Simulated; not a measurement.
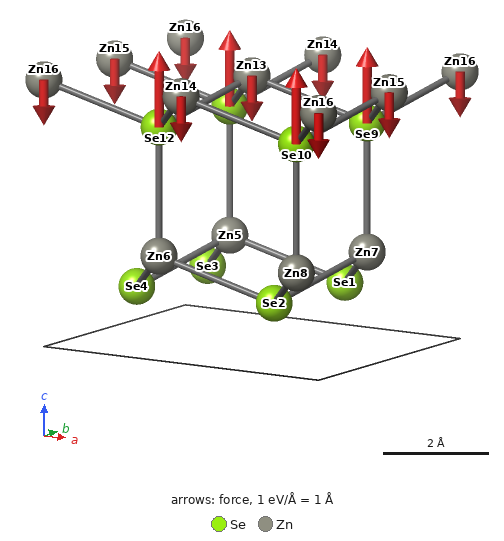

Starting geometry of a slab of composition ZnSe (cut from the F-43m phase) with the computed forces as red arrows. The picture is a ball-and-stick view of the cell of the calculation, outlined in the plane, without the vacuum (origin shifted), seen slightly off an axis.

Case: clean slab, lower planes held. The slab is the (1 1 1) face of ZnSe. 8 atoms are held fixed.

All numbers below come from DFT PBE, scalar-relativistic, plane waves, PAW. (plane-wave cutoff 420 eV; k-point mesh 2 × 2 × 1; occupations gaussian; smearing width 0.05 eV; no spin polarisation; dipole correction; atoms relaxed in a fixed cell; force threshold 0.03 eV/Å; at most 70 steps)

What follows when this structure is relaxed?

It isn't relaxed: the largest force vector, on Se atoms, is 1.47 eV/Å. The final displacements follow the starting forces only in part (cosine between the two patterns 0.69). The largest moves, 1.22 Å, are those of Zn atoms. Largest moves by element: Zn 1.22 Å, Se 0.28 Å. The lattice vectors keep their values. Among the contacts that change: Se–Zn 2.482 → 2.761 Å, Se–Zn 2.482 → 2.435 Å. Among the angles between lasting bonds that change: Zn–Se–Zn 109.5° → 73.9°, Zn–Se–Zn 109.5° → 112.7°, Se–Zn–Se 109.5° → 112.7°. After 13 geometry steps the energy has fallen by 1.640 eV per cell of the calculation. Largest force component left free by the constraints: 1.5 eV/Å at the start, 0.00086 eV/Å at the end. The forces were under the threshold at step 5 (counted from 0), but the run went on from there. Cost: 2.7 min on 4 threads of Intel(R) Xeon(R) Processor @ 2.50GHz (Skylake/Cascade Lake), with other jobs on the host, peak memory 1.9 GiB.
